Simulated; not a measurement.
## Run report: Al8H, geometry relaxation (part 3 of 3)

Continued. System: Al8H (slab, 9 atoms in the cell). Method: DFT PBEsol, scalar-relativistic, plane waves, PAW, no spin polarisation; cutoff 420 eV, 12×12×1 k-mesh, Gaussian smearing of 0.1 eV. The structure derives from a Materials Project entry. The input holds or restrains some coordinates. It belongs to a series of runs on one base structure; here: H put at a bridge Al-Al site.

Geometry of the input (Å; fractional positions):
```
2.8363  0.0000  0.0000
-1.4181  2.4563  0.0000
0.0000  0.0000  35.3138
Al 0.3333  0.6667  0.2407
Al 0.0000  0.0000  0.3067
Al 0.6667  0.3333  0.3727
Al 0.0000  0.0000  0.4387
Al 0.3333  0.6667  0.5042
Al 0.0000  0.0000  0.5704
Al 0.6667  0.3333  0.6368
Al 0.0000  0.0000  0.7041
H  0.5000  1.0000  0.7200
```

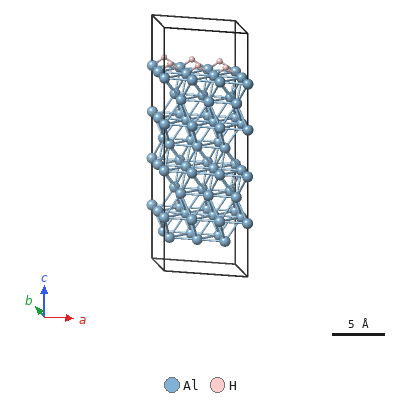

*The geometry at step 5 of the log (ball-and-stick view of the 3 × 2 repeat of the cell, with the vacuum cut short, seen slightly off an axis).*

## Output, continued
```
Internal energy: -4210.901809 eV  (E = F + TS)
E sigma→0 (E₀):  -4210.913089 eV
Entropy (-TS):   -0.022562 eV (-2.507 meV/atom)
Fermi energy:    2.508059 eV
Dipole field:    D = 0.009746 V/Å  (p = 0.013251 e·Å, saw-weighted, corrected)
Work function:   Φ+ = 3.7902 eV   Φ− = 4.1343 eV
Levels:          The Fermi level and band energies are counted from a zero that moves with the ramp; work functions are not
--- Per-component energies (eV) ---
  E_band       = -50.458640
  E_kinetic    = 196.360574
  E_local      = -9893.903292  (includes V_loc(G=0)·N_el)
  E_nonlocal   = 84.684936
  E_hartree    = 4918.029659
  E_xc         = -323.577129
  E_vxc        = -244.101926  (∫ρ·V_xc dr)
  E_paw        = -3638.186969  (= ΣΔE_a)
  E_vpaw       = -29.545039  (= ΣTr[D̂ρ^β])
  E_aug_tail   = -0.001098  (compensation charges beyond the density's cutoff)
  E_efield     = 0.000065  (sawtooth field / dipole correction)
  E_vefield    = -0.009553  (∫n·V_field dr)
  E_ewald      = 4445.538334
  E_core_change = 0.153112  (= ΣΔE_core)
  E_smearing   = -0.022562  (= −TS)
  E_closure    = 0.000000  (closes the sum)
  Σ components = -4210.924370   (vs F -4210.924370, Δ=0.00e0)
--- Forces (eV/Å), atoms counted from 1 ---
  atom   1  Al     0.00000000    -0.00123891    -0.03853845
  atom   2  Al     0.00000000     0.00042678     0.06367759
  atom   3  Al    -0.00000000     0.00181367    -0.02508219
  atom   4  Al    -0.00000000     0.01369436     0.00374654
  atom   5  Al     0.00000000    -0.00422058     0.00135242
  atom   6  Al     0.00000000    -0.00093799     0.00081419
  atom   7  Al    -0.00000000    -0.00613074    -0.01159138
  atom   8  Al    -0.00000000    -0.01009714     0.00329936
  atom   9  H      0.00000000     0.00668972     0.00230374
  max |Σ_I F_I| component: 1.82e-5 eV/Å
--- Band table (eV; the first three rows and the last of 43) ---
  k-point 0: bands = ["-8.9034", "-8.5548", "-8.1292", "-7.5174", "-6.7320", "-5.7810", "-4.6538", "-3.3363", "-1.9298", "-0.2781", "1.4152", "3.1555", "4.7377", "5.8184", "6.3363", "7.0095", "7.1281", "8.4208", "8.5377", "10.2007", "10.3268", "12.1797"]
  k-point 1: bands = ["-8.7370", "-8.3854", "-7.9606", "-7.3500", "-6.5659", "-5.6164", "-4.4905", "-3.1748", "-1.7714", "-0.1202", "1.5707", "3.3090", "4.8923", "5.9740", "6.5024", "7.1674", "7.2871", "8.5571", "8.6815", "10.2122", "10.3583", "10.6830"]
  k-point 2: bands = ["-8.2404", "-7.8786", "-7.4562", "-6.8494", "-6.0695", "-5.1247", "-4.0026", "-2.6928", "-1.2981", "0.3487", "2.0289", "3.7551", "5.3343", "6.3650", "6.9714", "7.3623", "7.5560", "7.8055", "7.9177", "8.1175", "8.6567", "9.0924"]
  k-point 42: bands = ["-4.6514", "-4.0638", "-3.6746", "-3.1217", "-2.4020", "-1.5304", "-0.4977", "0.5681", "1.2470", "1.7183", "1.8791", "1.9458", "2.1581", "2.2594", "2.3567", "2.9994", "3.0681", "3.6962", "3.9437", "4.3459", "4.5944", "4.7702"]
--- Relaxed structure (8 steps of the walk, 8 accepted, 0 SCFs on fresh bases) ---
  F+E_penalty+E_count = -4210.92437018 eV   max|allowed force component| = 1.159e-2 eV/Å
  atoms:
    - { symbol: Al, position: [0.33333333335000004, 0.6666666667000001, 0.2406993656] }
    - { symbol: Al, position: [0.0, 0.0, 0.3066945262] }
    - { symbol: Al, position: [0.66666666665, 0.33333333330000003, 0.3726896867] }
    - { symbol: Al, position: [0.0, 0.0, 0.4386848473] }
    - { symbol: Al, position: [0.3396430808126824, 0.6792861616253648, 0.5038427386171936] }
    - { symbol: Al, position: [0.012033707512428247, 0.02406741502485649, 0.5699792632927992] }
    - { symbol: Al, position: [0.6834263300286898, 0.3668526600573798, 0.6367488460393385] }
    - { symbol: Al, position: [0.01896647493631882, 0.03793294987263765, 0.7000804828687237] }
    - { symbol: H, position: [0.3515728135153565, 0.703145627030713, 0.7284684937787405] }
```

## Trajectory as extended XYZ (Å, eV, eV/Å), 8 frames, from step=1 to step=8
```
9
Lattice="2.8363 0.0000 0.0000 -1.4181 2.4563 0.0000 0.0000 0.0000 35.3138" Properties=species:S:1:pos:R:3:forces:R:3 step=1 energy=-4210.02153
Al    0.0000    1.6375    8.5000    0.0000   0.0022  -0.0377
Al    0.0000    0.0000   10.8305    0.0000   0.0015   0.0917
Al    1.4181    0.8188   13.1611    0.0000   0.0010  -0.0413
Al    0.0000    0.0000   15.4916    0.0000  -0.0020   0.0129
Al    0.0000    1.6375   17.8037    0.0000  -0.0209   0.0113
Al    0.0000    0.0000   20.1443    0.0000   0.0065   0.0055
Al    1.4181    0.8188   22.4875    0.0000   0.1575   0.1423
Al    0.0000    0.0000   24.8655    0.0000  -0.0209  -2.7261
H     0.0000    2.4563   25.4255    0.0000  -0.1249   2.5412
9
Lattice="2.8363 0.0000 0.0000 -1.4181 2.4563 0.0000 0.0000 0.0000 35.3138" Properties=species:S:1:pos:R:3:forces:R:3 step=2 energy=-4210.58405
Al    0.0000    1.6375    8.5000    0.0000   0.0010  -0.0344
Al    0.0000    0.0000   10.8305    0.0000  -0.0001   0.0830
Al    1.4181    0.8188   13.1611    0.0000   0.0008  -0.0408
Al    0.0000    0.0000   15.4916    0.0000  -0.0004   0.0034
Al    0.0000    1.6480   17.7971    0.0000  -0.0050  -0.0179
Al    0.0000    0.0548   20.1241    0.0000   0.0345   0.0024
Al    1.4181    0.9168   22.4496    0.0000  -0.0821  -0.0215
Al    0.0000   -0.1130   24.7173    0.0000   0.2131  -1.5817
H     0.0000    2.2970   25.5253    0.0000  -0.1623   1.6094
9
Lattice="2.8363 0.0000 0.0000 -1.4181 2.4563 0.0000 0.0000 0.0000 35.3138" Properties=species:S:1:pos:R:3:forces:R:3 step=3 energy=-4210.84398
Al    0.0000    1.6375    8.5000    0.0000   0.0011  -0.0296
Al    0.0000    0.0000   10.8305    0.0000  -0.0018   0.0608
Al    1.4181    0.8188   13.1611    0.0000  -0.0035  -0.0388
Al    0.0000    0.0000   15.4916    0.0000  -0.0020   0.0062
Al    0.0000    1.6482   17.7903    0.0000  -0.0019  -0.0238
Al    0.0000    0.0658   20.1140    0.0000   0.0135  -0.0658
Al    1.4181    0.9001   22.4098    0.0000  -0.0866  -0.2123
Al    0.0000   -0.0733   24.5791    0.0000   0.1706   0.3031
H     0.0000    2.2585   25.7163    0.0000  -0.0892   0.0005
9
Lattice="2.8363 0.0000 0.0000 -1.4181 2.4563 0.0000 0.0000 0.0000 35.3138" Properties=species:S:1:pos:R:3:forces:R:3 step=4 energy=-4210.87366
Al    0.0000    1.6375    8.5000    0.0000  -0.0005  -0.0362
Al    0.0000    0.0000   10.8305    0.0000  -0.0024   0.0544
Al    1.4181    0.8188   13.1611    0.0000   0.0002  -0.0348
Al    0.0000    0.0000   15.4916    0.0000   0.0018  -0.0114
Al    0.0000    1.6597   17.7826    0.0000   0.0065  -0.0038
Al    0.0000    0.0967   20.1074    0.0000   0.0082  -0.0133
Al    1.4181    0.9438   22.4318    0.0000  -0.1116  -0.0261
Al    0.0000   -0.0250   24.6573    0.0000   0.1641   0.1586
H     0.0000    2.0926   25.7843    0.0000  -0.0663  -0.0874
9
Lattice="2.8363 0.0000 0.0000 -1.4181 2.4563 0.0000 0.0000 0.0000 35.3138" Properties=species:S:1:pos:R:3:forces:R:3 step=5 energy=-4210.91223
Al    0.0000    1.6375    8.5000    0.0000  -0.0029  -0.0389
Al    0.0000    0.0000   10.8305    0.0000  -0.0010   0.0593
Al    1.4181    0.8188   13.1611    0.0000   0.0039  -0.0290
Al    0.0000    0.0000   15.4916    0.0000   0.0089  -0.0034
Al    0.0000    1.6713   17.7876    0.0000   0.0160   0.0065
Al    0.0000    0.1159   20.1230    0.0000  -0.0158   0.0015
Al    1.4181    0.9613   22.4748    0.0000  -0.0402   0.0222
Al    0.0000    0.1007   24.7179    0.0000   0.0978   0.0933
H     0.0000    1.8955   25.7754    0.0000  -0.0668  -0.1116
9
Lattice="2.8363 0.0000 0.0000 -1.4181 2.4563 0.0000 0.0000 0.0000 35.3138" Properties=species:S:1:pos:R:3:forces:R:3 step=6 energy=-4210.91376
Al    0.0000    1.6375    8.5000    0.0000  -0.0001  -0.0374
Al    0.0000    0.0000   10.8305    0.0000   0.0002   0.0661
Al    1.4181    0.8188   13.1611    0.0000   0.0011  -0.0240
Al    0.0000    0.0000   15.4916    0.0000   0.0184   0.0088
Al    0.0000    1.6801   17.7959    0.0000   0.0045   0.0017
Al    0.0000    0.0901   20.1347    0.0000  -0.0113   0.0029
Al    1.4181    0.9414   22.4968    0.0000   0.0112  -0.0308
Al    0.0000    0.1728   24.7336    0.0000  -0.1735  -0.1567
H     0.0000    1.7175   25.6965    0.0000   0.1494   0.1695
9
Lattice="2.8363 0.0000 0.0000 -1.4181 2.4563 0.0000 0.0000 0.0000 35.3138" Properties=species:S:1:pos:R:3:forces:R:3 step=7 energy=-4210.92437
Al    0.0000    1.6375    8.5000    0.0000  -0.0012  -0.0384
Al    0.0000    0.0000   10.8305    0.0000   0.0004   0.0636
Al    1.4181    0.8188   13.1611    0.0000   0.0018  -0.0251
Al    0.0000    0.0000   15.4916    0.0000   0.0137   0.0038
Al    0.0000    1.6685   17.7926    0.0000  -0.0042   0.0011
Al    0.0000    0.0591   20.1281    0.0000  -0.0009   0.0010
Al    1.4181    0.9011   22.4860    0.0000  -0.0061  -0.0113
Al    0.0000    0.0932   24.7225    0.0000  -0.0101   0.0029
H     0.0000    1.7271   25.7250    0.0000   0.0066   0.0022
9
Lattice="2.8363 0.0000 0.0000 -1.4181 2.4563 0.0000 0.0000 0.0000 35.3138" Properties=species:S:1:pos:R:3:forces:R:3 step=8 energy=-4210.92437
Al    0.0000    1.6375    8.5000    0.0000  -0.0012  -0.0385
Al    0.0000    0.0000   10.8305    0.0000   0.0004   0.0637
Al    1.4181    0.8188   13.1611    0.0000   0.0018  -0.0251
Al    0.0000    0.0000   15.4916    0.0000   0.0137   0.0037
Al    0.0000    1.6685   17.7926    0.0000  -0.0042   0.0014
Al    0.0000    0.0591   20.1281    0.0000  -0.0009   0.0008
Al    1.4181    0.9011   22.4860    0.0000  -0.0061  -0.0116
Al    0.0000    0.0932   24.7225    0.0000  -0.0101   0.0033
H     0.0000    1.7271   25.7250    0.0000   0.0067   0.0023
```

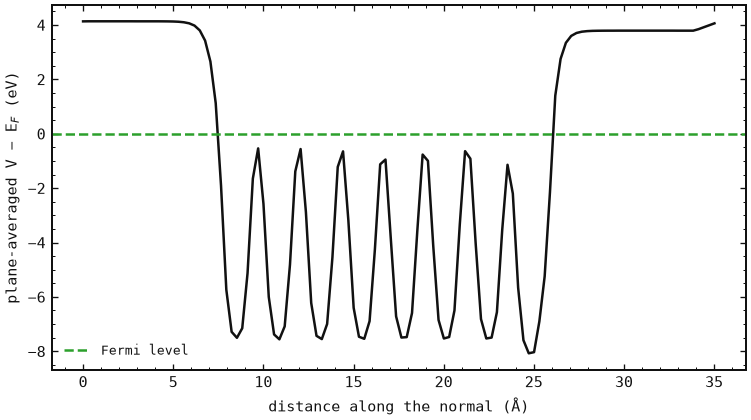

*Plane average of the electrostatic potential energy of an electron across the cell, from the Fermi level.*

The vacuum level lies 3.79 eV above the Fermi level on the upper side and 4.13 eV on the lower.

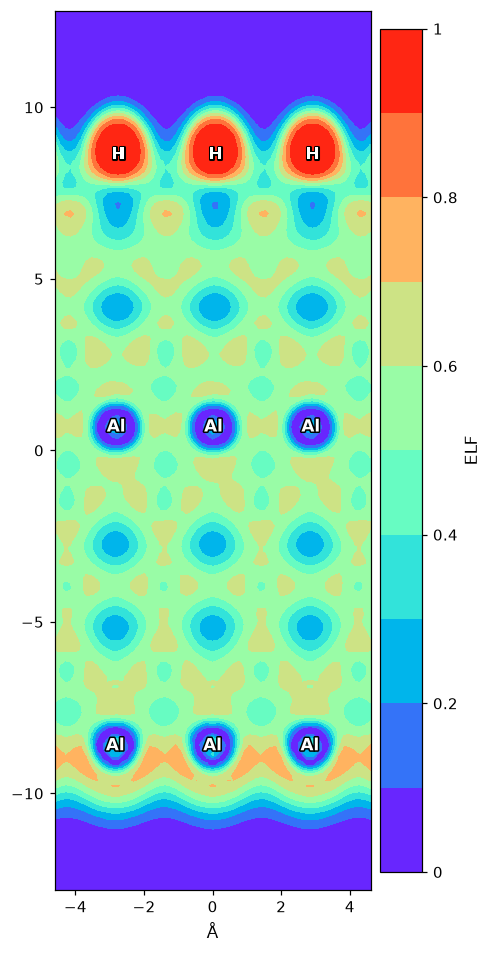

*ELF on the (100) plane of the calculation cell, a cut from vacuum to vacuum.*

Al–Al (2.84 Å): the ELF is about 0.70 at the midpoint (no localised pair between them). Al–Al (2.84 Å): the ELF is about 0.70 at the midpoint. The plotted fields are those of the smooth pseudo-waves, so they aren't physical inside the PAW spheres.

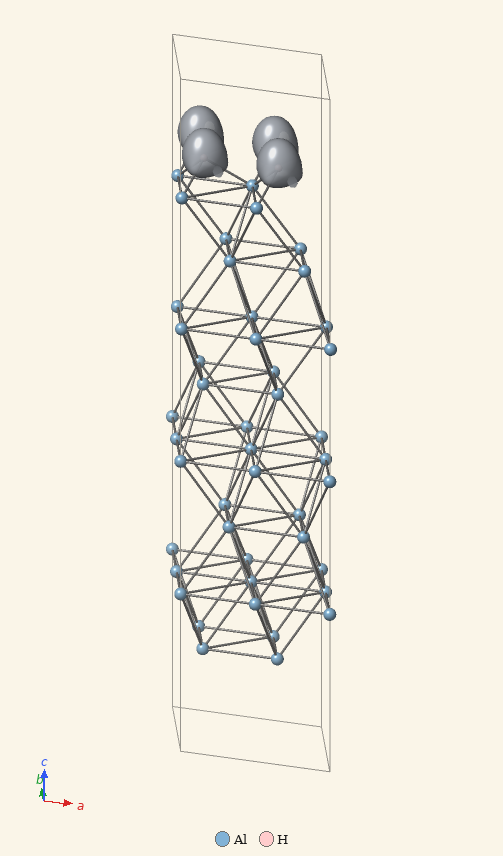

*Isosurface of the electron localisation function at 0.8 (grey), seen at an oblique angle. Only the valence region is drawn (cores and ρ < 0.01 e/Å³ removed). Sticks mark near contacts.*

Profiles from the grid: Al–H (1.92 Å): the ELF climbs to about 1 towards the hydrogen, as it does in any bond to H. Al–Al (2.77 Å): the ELF peaks at about 0.70 between the atoms.

## Results in brief

- outcome: converged under the restraints of the input
- electrons treated: 25
- free energy: −4210.9244 eV
- work function, top face: 3.79 eV
- work function, bottom face: 4.13 eV
- Fermi energy: 2.508 eV
- gap on the k-point mesh: none (metallic)
- final volume: 246.02 Å³
- work function (upper face): 3.79 eV
- largest force (length of the vector) at the end, held atoms and coordinates included: 0.064 eV/Å
- hardware: 2 threads of Intel Xeon @ 2.70GHz, 189 GiB of memory available, shared host
- wall time: 2.3 min (CPU time 4.4 min)
- peak memory: 0.59 GiB

## Remarks

The program warns: the exchange-correlation potential is rough where the density is thin.
